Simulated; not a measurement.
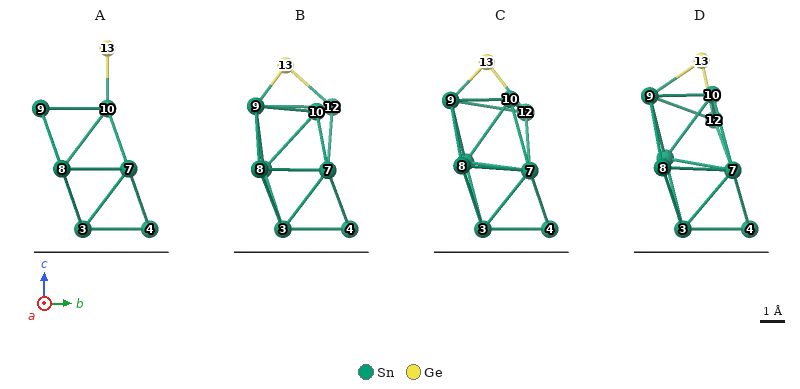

4 geometries from one constrained relaxation of a slab of composition Sn12Ge (cut from the I4/mmm phase), in shuffled order. The picture is a ball-and-stick view of the cell of the calculation, outlined in the plane, without the vacuum, seen along the a axis.

Case: Ge put at a top Sn site. The slab is the (1 0 1) face of Sn with Ge on it. 4 atoms are held fixed.

Computed with DFT PBE, scalar-relativistic, plane waves, PAW. (plane-wave cutoff 420 eV; k-point mesh 5 × 5 × 1; occupations gaussian; smearing width 0.1 eV; no spin polarisation; dipole correction; atoms relaxed in a fixed cell; force threshold 0.03 eV/Å; at most 70 steps)

### Put them in the order of the run, from the start to the converged end.

A, D, C, B. They are steps 0, 6, 10, 16, at +1.367 eV per cell of the calculation, +0.775 eV per cell of the calculation, +0.235 eV per cell of the calculation relative to the last. Over 15 accepted moves (16 points after the start) the energy falls by 1.367 eV per cell of the calculation. Largest force component left free by the constraints: 0.25 eV/Å at the start, 0.026 eV/Å at the end. The line search rejected the trial step at point 14 of the run, counted from 0. The Ge atom moves most: 1.19 Å at 52° to the normal (−c side). By element the largest moves are Ge 1.19 Å, Sn 1.08 Å. The cell doesn't change. Near-neighbour distances that change, for instance: Ge–Sn 4.261 → 2.742 Å, Sn–Sn 3.276 → 4.146 Å, Sn–Sn 3.276 → 3.850 Å, Sn–Sn 3.375 → 3.704 Å. Bond angles that change, for instance: Sn–Sn–Ge 90.0° → 126.1°, Sn–Sn–Ge 143.0° → 121.4°, Sn–Sn–Sn 92.0° → 111.8°.

Limits of the set-up: the periodic images lie only 6.8 Å apart, so the values are limited by the cell's size.

Timing: the PBE relaxation behind this (13 atoms in its input) needed 5.7 min on 2 threads of AMD EPYC 9R45 (Zen 5), with a peak memory of 2 GiB. The command was `dft run input.yaml --threads 2 --pin off --max-ram 5120MiB --backend cpu --events-out ev --progress --plain --runs-dir out`. The host was shared, so the time is rough. The program was a development build.
